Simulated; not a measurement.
**Run report: GaAs, geometry relaxation (part 1 of 2)**

System: GaAs (F-43m, 2 atoms in the cell).
Method: DFT, PBEsol, plane waves, PAW, no spin polarisation.

The structure derives from an entry of the Crystallography Open Database. Some settings of this run were made unusual or wrong on purpose. Figures and captions count atoms from 1; the log counts them from 0 in places.

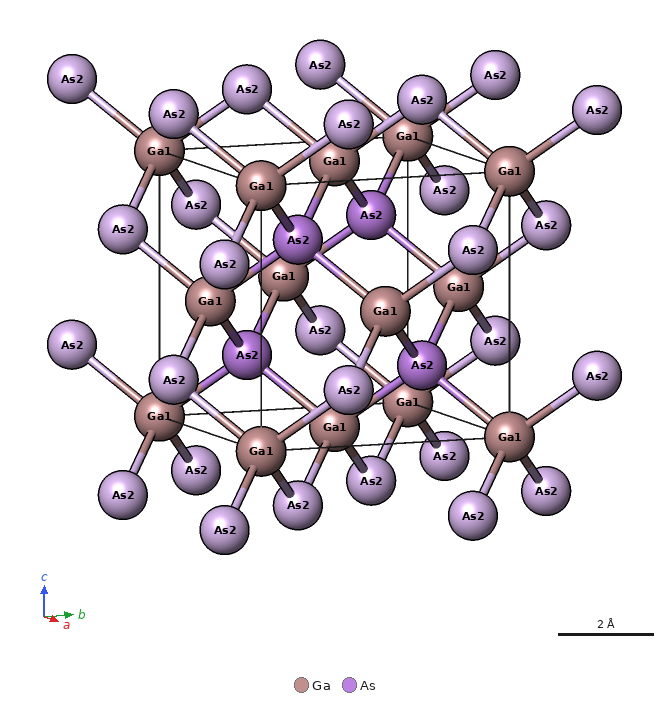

The input geometry (ball-and-stick view of the cell 4 times as large as that of the calculation, set on its symmetry axes, seen slightly off an axis; neighbours outside the cell are drawn fainter; atoms are numbered from 1 in the order of the input). An atom can appear more than once, as a periodic image.

## Input
```yaml
crystal:
  lattice:
    - [0.0, 2.82685, 2.82685]
    - [2.82685, 0.0, 2.82685]
    - [2.82685, 2.82685, 0.0]
  atoms:
    - { symbol: Ga, position: [0.0, 0.0, 0.0] }
    - { symbol: As, position: [0.75, 0.75, 0.75] }
basis:
  ecutwfc: 420
kpoints:
  mp_grid: { grid: [1, 1, 1] }
hamiltonian:
  xc: pbesol
scf:
  occupations: { method: gaussian, width: 0.02 }
  max_iter: 100
output:
  forces: true
  eigenvalues: true
  stress: true
relax:
  adjacent_minimum: "off"
  f_tol: 0.005
  max_steps: 80
  cell: { stress_tol: 0.05 }
```

Launch command:
```bash
dft run input.yaml --threads 2 --pin off --max-ram 5120MiB --backend cpu --events-out ev --progress --plain --runs-dir out
```

## Output
```
The last accepted step is kept in [file] (removed where the run ends without a failure and the disk answers)
Engine: dft, x86_64-unknown-linux-gnu
Pseudopotentials: kind: paw
Pseudopotential: Ga, paw, valence charge 13, recommended cutoff 420 eV (normal), Ga.paw
Pseudopotential: As, paw, valence charge 15, recommended cutoff 420 eV (normal), As.paw
Functional definition: PBEsol
  exchange = pbesol_x
  correlation = pbesol_c
Crystal: 2 atoms, lattice volume = 45.179 Å³
Basis set: ecut = 420 eV, 893 PW (Γ), exchange–correlation on 54×54×54 points (8 copies of the dense FFT grid, shifted against one another)
Bands: 18, of which v1, the nominal top of the filled ones, is band 14 counted from 1 (13 counted from 0)
Symmetry: 24 space group operations
Space group: F-43m (ITA 216), of the structure as read, at distance tolerance 3.6e-5 Å
k-points: 1
Non-local potential: Ga, projectors of the file, l = 0: 2, l = 1: 2, l = 2: 3, l = 3: 1
Non-local potential: As, projectors of the file, l = 0: 2, l = 1: 2, l = 2: 3, l = 3: 1
PAW form: soft (Blöchl's): semilocal exchange-correlation on the pseudo side does not see the compensation charge
PAW frozen core: Ga, regenerated for the run's functional, and the local potential with it (the file was generated under x = pbe(κ = 0.804, μ = 0.2195149727645171), c = pbe(β = 0.06672455060314922))
PAW frozen core: As, regenerated for the run's functional, and the local potential with it (the file was generated under x = pbe(κ = 0.804, μ = 0.2195149727645171), c = pbe(β = 0.06672455060314922))
PAW one-centre angular grid: Ga, 590 points (default); XC on 64 Gauss nodes
PAW one-centre angular grid: As, 590 points (default); XC on 64 Gauss nodes
Initial density: superposition of atomic densities (neutral atoms: chi_scale 0, normalization atom), corrected by the library's trained network
Initial wavefunctions: pseudopotential atomic-orbital guess
Functional: x = pbesol(κ = 0.804, μ = 0.12345679012345678), c = pbesol(β = 0.046)
SCF iter   1: F=—  HF=-8539.799939 eV  |F-HF|=—  |Δ(HF+E_count)|=         —  Δρ=7.64e-2  dr2=3.61e0  ethr=1.77e-3  ⟨swp⟩=6.0  Hψ=76  notcnv=0
preconditioner: auto → none  [insulator: Δε(μ)=0.429 eV  Ē_g=12.464 eV  σ=0.020 eV  W_gap=1.00  n_scr=14 (ndim 8)  ℏωp=23.4 eV  f_vac=0.086  D(μ)=0.00/eV (n_scr^D=0)  ε∞_Penn≈4.5]
SCF iter   2: F=—  HF=-8538.965653 eV  |F-HF|=—  |Δ(HF+E_count)|=   8.34e-1  Δρ=2.92e-2  dr2=6.15e-1  ethr=1.77e-3  ⟨swp⟩=3.0  Hψ=48  notcnv=0
preconditioner: auto → LDOS  [insulator: Δε(μ)=0.032 eV  Ē_g=13.020 eV  σ=0.020 eV  W_gap=0.72  n_scr=14 (ndim 8)  ℏωp=23.4 eV  f_vac=0.150  D(μ)=97.55/eV (n_scr^D=5960)  ε∞_Penn≈4.2  β→1.0]
SCF iter   3: F=—  HF=-8538.809729 eV  |F-HF|=—  |Δ(HF+E_count)|=   1.56e-1  Δρ=1.63e-2  dr2=1.04e-1  ethr=1.77e-3  ⟨swp⟩=2.0  Hψ=33  notcnv=0
SCF iter   4: F=—  HF=-8538.838095 eV  |F-HF|=—  |Δ(HF+E_count)|=   2.84e-2  Δρ=7.71e-3  dr2=1.54e-2  ethr=3.73e-4  ⟨swp⟩=2.0  Hψ=31  notcnv=0
SCF iter   5: F=—  HF=-8538.823090 eV  |F-HF|=—  |Δ(HF+E_count)|=   1.50e-2  Δρ=2.78e-3  dr2=1.46e-3  ethr=5.49e-5  ⟨swp⟩=2.0  Hψ=31  notcnv=0
SCF iter   6: F=—  HF=-8538.823521 eV  |F-HF|=—  |Δ(HF+E_count)|=   4.31e-4  Δρ=8.06e-4  dr2=1.24e-4  ethr=5.22e-6  ⟨swp⟩=2.0  Hψ=26  notcnv=0
SCF iter   7: F=—  HF=-8538.823708 eV  |F-HF|=—  |Δ(HF+E_count)|=   1.86e-4  Δρ=1.63e-4  dr2=9.99e-6  ethr=4.42e-7  ⟨swp⟩=3.0  Hψ=28  notcnv=0
SCF iter   8: F=—  HF=-8538.823712 eV  |F-HF|=—  |Δ(HF+E_count)|=   4.90e-6  Δρ=8.10e-5  dr2=2.01e-6  ethr=3.57e-8  ⟨swp⟩=2.0  Hψ=29  notcnv=0
SCF iter   9: F=-8538.823713 eV  HF=-8538.823713 eV  |F-HF|=1.61e-8  |Δ(HF+E_count)|=   3.48e-7  Δρ=1.71e-5  dr2=8.62e-8  ethr=3.57e-10  ⟨swp⟩=4.0  Hψ=71  notcnv=0
SCF 1 converged in 9 iterations: F = -8538.823713 eV  dr2 = 8.62e-8
  greatest PAW one-centre occupation: 0.999 electrons in one spin orbital (limit 2), on the As atom at site 1 (counted from 0), in its partial waves of l = 2
relax step   1: F+E_penalty+E_count = -8538.82371278 eV  Δ(F+E_penalty+E_count) = +0.000e0 eV  max|allowed force component| = 7.109e-25 eV/Å  Δτ_max = 0.0000 Å  P = +44.737 GPa  Ω = 45.179 Å³  (9 SCF iters, dr2 threshold 1.00e-7 eV, accepted)
Crystal: 2 atoms, lattice volume = 52.114 Å³
Basis set: ecut = 420 eV, 965 PW (Γ), exchange–correlation on 54×54×54 points (8 copies of the dense FFT grid, shifted against one another)
Initial density: handed on by an earlier stage of this run
Initial wavefunctions: those handed on with the density
SCF iter   1: F=—  HF=-8542.321053 eV  |F-HF|=—  |Δ(HF+E_count)|=         —  Δρ=8.16e-2  dr2=2.15e0  ethr=3.10e-3  ⟨swp⟩=6.0  Hψ=87  notcnv=0
preconditioner: auto → LDOS  [insulator: Δε(μ)=2.710 eV  Ē_g=12.089 eV  σ=0.020 eV  W_gap=0.66  n_scr=14 (ndim 8)  ℏωp=21.8 eV  f_vac=0.291  D(μ)=154.26/eV (n_scr^D=7118)  ε∞_Penn≈4.3  β→1.0]
SCF iter   2: F=—  HF=-8542.108729 eV  |F-HF|=—  |Δ(HF+E_count)|=   2.12e-1  Δρ=2.65e-2  dr2=6.22e-1  ethr=3.10e-3  ⟨swp⟩=4.0  Hψ=42  notcnv=0
SCF iter   3: F=—  HF=-8542.127593 eV  |F-HF|=—  |Δ(HF+E_count)|=   1.89e-2  Δρ=2.59e-2  dr2=5.32e-1  ethr=2.22e-3  ⟨swp⟩=2.0  Hψ=36  notcnv=0
SCF iter   4: F=—  HF=-8542.132041 eV  |F-HF|=—  |Δ(HF+E_count)|=   4.45e-3  Δρ=2.46e-2  dr2=5.23e-1  ethr=1.90e-3  ⟨swp⟩=2.0  Hψ=33  notcnv=0
SCF iter   5: F=—  HF=-8542.144596 eV  |F-HF|=—  |Δ(HF+E_count)|=   1.26e-2  Δρ=2.47e-2  dr2=5.04e-1  ethr=1.87e-3  ⟨swp⟩=2.0  Hψ=21  notcnv=0
SCF iter   6: F=—  HF=-8542.131784 eV  |F-HF|=—  |Δ(HF+E_count)|=   1.28e-2  Δρ=2.48e-2  dr2=4.97e-1  ethr=1.80e-3  ⟨swp⟩=1.0  Hψ=18  notcnv=0
SCF iter   7: F=—  HF=-8542.123166 eV  |F-HF|=—  |Δ(HF+E_count)|=   8.62e-3  Δρ=2.47e-2  dr2=4.85e-1  ethr=1.77e-3  ⟨swp⟩=1.0  Hψ=18  notcnv=0
SCF iter   8: F=—  HF=-8542.114492 eV  |F-HF|=—  |Δ(HF+E_count)|=   8.67e-3  Δρ=2.50e-2  dr2=4.48e-1  ethr=1.73e-3  ⟨swp⟩=1.0  Hψ=18  notcnv=0
SCF iter   9: F=—  HF=-8542.125154 eV  |F-HF|=—  |Δ(HF+E_count)|=   1.07e-2  Δρ=2.46e-2  dr2=4.54e-1  ethr=1.60e-3  ⟨swp⟩=1.0  Hψ=18  notcnv=0
SCF iter  10: F=—  HF=-8542.133741 eV  |F-HF|=—  |Δ(HF+E_count)|=   8.59e-3  Δρ=2.34e-2  dr2=4.21e-1  ethr=1.60e-3  ⟨swp⟩=1.0  Hψ=18  notcnv=0
SCF iter  11: F=—  HF=-8542.104916 eV  |F-HF|=—  |Δ(HF+E_count)|=   2.88e-2  Δρ=1.99e-2  dr2=2.94e-1  ethr=1.50e-3  ⟨swp⟩=2.0  Hψ=21  notcnv=0
SCF iter  12: F=—  HF=-8542.065975 eV  |F-HF|=—  |Δ(HF+E_count)|=   3.89e-2  Δρ=1.48e-2  dr2=1.37e-1  ethr=1.05e-3  ⟨swp⟩=2.0  Hψ=29  notcnv=0
SCF iter  13: F=—  HF=-8542.048238 eV  |F-HF|=—  |Δ(HF+E_count)|=   1.77e-2  Δρ=3.28e-3  dr2=2.99e-3  ethr=4.90e-4  ⟨swp⟩=3.0  Hψ=28  notcnv=0
SCF iter  14: F=—  HF=-8542.051058 eV  |F-HF|=—  |Δ(HF+E_count)|=   2.82e-3  Δρ=8.40e-4  dr2=1.48e-4  ethr=1.07e-5  ⟨swp⟩=3.0  Hψ=36  notcnv=0
SCF iter  15: F=—  HF=-8542.051385 eV  |F-HF|=—  |Δ(HF+E_count)|=   3.27e-4  Δρ=3.04e-4  dr2=3.92e-5  ethr=5.28e-7  ⟨swp⟩=2.0  Hψ=36  notcnv=0
SCF iter  16: F=—  HF=-8542.051403 eV  |F-HF|=—  |Δ(HF+E_count)|=   1.75e-5  Δρ=1.34e-4  dr2=9.72e-6  ethr=1.40e-7  ⟨swp⟩=2.0  Hψ=33  notcnv=0
SCF iter  17: F=—  HF=-8542.051410 eV  |F-HF|=—  |Δ(HF+E_count)|=   7.29e-6  Δρ=2.83e-5  dr2=5.99e-7  ethr=3.47e-8  ⟨swp⟩=2.0  Hψ=28  notcnv=0
SCF iter  18: F=-8542.051410 eV  HF=-8542.051410 eV  |F-HF|=2.40e-9  |Δ(HF+E_count)|=   5.05e-7  Δρ=6.28e-6  dr2=2.22e-8  ethr=7.14e-10  ⟨swp⟩=4.0  Hψ=82  notcnv=0
SCF 2 converged in 18 iterations: F = -8542.051410 eV  dr2 = 2.22e-8
relax step   2: F+E_penalty+E_count = -8542.05141041 eV  Δ(F+E_penalty+E_count) = -3.228e0 eV  max|allowed force component| = 7.238e-25 eV/Å  Δτ_max = 0.0000 Å  P = +66.326 GPa  Ω = 52.114 Å³  energy of the carried Pulay correction = -2.672e-3 eV  (18 SCF iters, dr2 threshold 2.00e-7 eV, accepted)
[... from here on the SCF iterations and repeated set-up lines of each step are left out, up to the last step ...]
SCF 3 converged in 14 iterations: F = -8544.616878 eV  dr2 = 4.74e-8
relax step   3: F+E_penalty+E_count = -8544.61687782 eV  Δ(F+E_penalty+E_count) = -2.565e0 eV  max|allowed force component| = 1.809e-25 eV/Å  Δτ_max = 0.0000 Å  P = +43.547 GPa  Ω = 59.724 Å³  energy of the carried Pulay correction = -5.202e-3 eV  (14 SCF iters, dr2 threshold 2.00e-7 eV, accepted)
SCF 4 converged in 13 iterations: F = -8546.427644 eV  dr2 = 5.00e-8
relax step   4: F+E_penalty+E_count = -8546.42764364 eV  Δ(F+E_penalty+E_count) = -1.811e0 eV  max|allowed force component| = 7.755e-25 eV/Å  Δτ_max = 0.0000 Å  P = +27.337 GPa  Ω = 68.042 Å³  energy of the carried Pulay correction = -7.586e-3 eV  (13 SCF iters, dr2 threshold 2.00e-7 eV, accepted)
SCF 5 converged in 13 iterations: F = -8547.589507 eV  dr2 = 1.94e-8
relax step   5: F+E_penalty+E_count = -8547.58950705 eV  Δ(F+E_penalty+E_count) = -1.162e0 eV  max|allowed force component| = 4.119e-24 eV/Å  Δτ_max = 0.0000 Å  P = +14.309 GPa  Ω = 77.098 Å³  energy of the carried Pulay correction = -9.825e-3 eV  (13 SCF iters, dr2 threshold 2.00e-7 eV, accepted)
SCF 6 converged in 13 iterations: F = -8548.076252 eV  dr2 = 8.24e-9
relax step   6: F+E_penalty+E_count = -8548.07625218 eV  Δ(F+E_penalty+E_count) = -4.867e-1 eV  max|allowed force component| = 4.412e-24 eV/Å  Δτ_max = 0.0000 Å  P = +1.681 GPa  Ω = 86.924 Å³  energy of the carried Pulay correction = -1.192e-2 eV  (13 SCF iters, dr2 threshold 2.00e-7 eV, accepted)
SCF 7 converged in 11 iterations: F = -8548.082663 eV  dr2 = 1.31e-8
relax step   7: F+E_penalty+E_count = -8548.08266288 eV  Δ(F+E_penalty+E_count) = -6.411e-3 eV  max|allowed force component| = 3.447e-24 eV/Å  Δτ_max = 0.0000 Å  P = -0.249 GPa  Ω = 88.422 Å³  energy of the carried Pulay correction = -1.222e-2 eV  (11 SCF iters, dr2 threshold 2.00e-7 eV, accepted)
SCF 8 converged in 9 iterations: F = -8548.082851 eV  dr2 = 1.21e-7
relax step   8: F+E_penalty+E_count = -8548.08285095 eV  Δ(F+E_penalty+E_count) = -1.881e-4 eV  max|allowed force component| = 4.412e-24 eV/Å  Δτ_max = 0.0000 Å  P = +0.004 GPa  Ω = 88.226 Å³  energy of the carried Pulay correction = -1.218e-2 eV  (9 SCF iters, dr2 threshold 1.55e-7 eV, accepted)
SCF 9 converged in 15 iterations: F = -8548.766116 eV  dr2 = 1.26e-11
relax step   9: F+E_penalty+E_count = -8548.76611610 eV  Δ(F+E_penalty+E_count) = -6.833e-1 eV  max|allowed force component| = 2.524e-28 eV/Å  Δτ_max = 0.0000 Å  P = +10.885 GPa  Ω = 88.226 Å³  stress off target by 1.09e1 GPa  SCF on the basis re-selected at this cell (its energy is not comparable with the rows above)  (15 SCF iters)
SCF 10 converged in 11 iterations: F = -8549.223831 eV  dr2 = 3.08e-8
relax step  10: F+E_penalty+E_count = -8549.22383076 eV  Δ(F+E_penalty+E_count) = -4.577e-1 eV  max|allowed force component| = 6.893e-26 eV/Å  Δτ_max = 0.0000 Å  P = +7.469 GPa  Ω = 96.325 Å³  energy of the carried Pulay correction = -7.768e-4 eV  (11 SCF iters, dr2 threshold 2.00e-7 eV, accepted)
SCF 11 converged in 11 iterations: F = -8549.632081 eV  dr2 = 9.32e-8
relax step  11: F+E_penalty+E_count = -8549.63208092 eV  Δ(F+E_penalty+E_count) = -4.083e-1 eV  max|allowed force component| = 7.324e-25 eV/Å  Δτ_max = 0.0000 Å  P = +4.326 GPa  Ω = 107.690 Å³  energy of the carried Pulay correction = -2.124e-3 eV  (11 SCF iters, dr2 threshold 2.00e-7 eV, accepted)
SCF 12 converged in 11 iterations: F = -8549.871812 eV  dr2 = 4.31e-8
relax step  12: F+E_penalty+E_count = -8549.87181207 eV  Δ(F+E_penalty+E_count) = -2.397e-1 eV  max|allowed force component| = 5.902e-25 eV/Å  Δτ_max = 0.0000 Å  P = +2.140 GPa  Ω = 119.916 Å³  energy of the carried Pulay correction = -3.862e-3 eV  (11 SCF iters, dr2 threshold 2.00e-7 eV, accepted)
SCF 13 converged in 12 iterations: F = -8549.970758 eV  dr2 = 6.12e-9
relax step  13: F+E_penalty+E_count = -8549.97075770 eV  Δ(F+E_penalty+E_count) = -9.895e-2 eV  max|allowed force component| = 1.529e-25 eV/Å  Δτ_max = 0.0000 Å  P = +0.366 GPa  Ω = 133.033 Å³  energy of the carried Pulay correction = -5.558e-3 eV  (12 SCF iters, dr2 threshold 2.00e-7 eV, accepted)
SCF 14 converged in 10 iterations: F = -8549.973641 eV  dr2 = 5.52e-9
relax step  14: F+E_penalty+E_count = -8549.97364133 eV  Δ(F+E_penalty+E_count) = -2.884e-3 eV  max|allowed force component| = 5.859e-25 eV/Å  Δτ_max = 0.0000 Å  P = -0.027 GPa  Ω = 136.098 Å³  energy of the carried Pulay correction = -5.915e-3 eV  (10 SCF iters, dr2 threshold 2.00e-7 eV, accepted)
SCF 15 converged in 14 iterations: F = -8550.033213 eV  dr2 = 6.90e-12
relax step  15: F+E_penalty+E_count = -8550.03321269 eV  Δ(F+E_penalty+E_count) = -5.957e-2 eV  max|allowed force component| = 2.289e-27 eV/Å  Δτ_max = 0.0000 Å  P = +0.814 GPa  Ω = 136.098 Å³  stress off target by 8.14e-1 GPa  SCF on the basis re-selected at this cell (its energy is not comparable with the rows above)  (14 SCF iters)
SCF 16 converged in 9 iterations: F = -8550.058076 eV  dr2 = 6.88e-8
relax step  16: F+E_penalty+E_count = -8550.05807616 eV  Δ(F+E_penalty+E_count) = -2.486e-2 eV  max|allowed force component| = 1.646e-24 eV/Å  Δτ_max = 0.0000 Å  P = +0.429 GPa  Ω = 142.699 Å³  energy of the carried Pulay correction = -4.014e-4 eV  (9 SCF iters, dr2 threshold 2.00e-7 eV, accepted)
SCF 17 converged in 10 iterations: F = -8550.069783 eV  dr2 = 1.08e-8
relax step  17: F+E_penalty+E_count = -8550.06978251 eV  Δ(F+E_penalty+E_count) = -1.171e-2 eV  max|allowed force component| = 4.497e-25 eV/Å  Δτ_max = 0.0000 Å  P = +0.072 GPa  Ω = 150.835 Å³  energy of the carried Pulay correction = -9.466e-4 eV  (10 SCF iters, dr2 threshold 2.00e-7 eV, accepted)
SCF 18 converged in 10 iterations: F = -8550.070096 eV  dr2 = 6.09e-10
relax step  18: F+E_penalty+E_count = -8550.07009635 eV  Δ(F+E_penalty+E_count) = -3.138e-4 eV  max|allowed force component| = 4.362e-26 eV/Å  Δτ_max = 0.0000 Å  P = +0.008 GPa  Ω = 152.593 Å³  energy of the carried Pulay correction = -1.072e-3 eV  (10 SCF iters, dr2 threshold 1.30e-8 eV, accepted)
Basis set: ecut = 420 eV, 2975 PW (Γ), exchange–correlation on 90×90×90 points (8 copies of the dense FFT grid, shifted against one another)
iter 1 solved again at ethr=3.81e-7 eV; its pass at ethr=3.10e-3 eV (dr2=1.07e-4 eV) is discarded
```
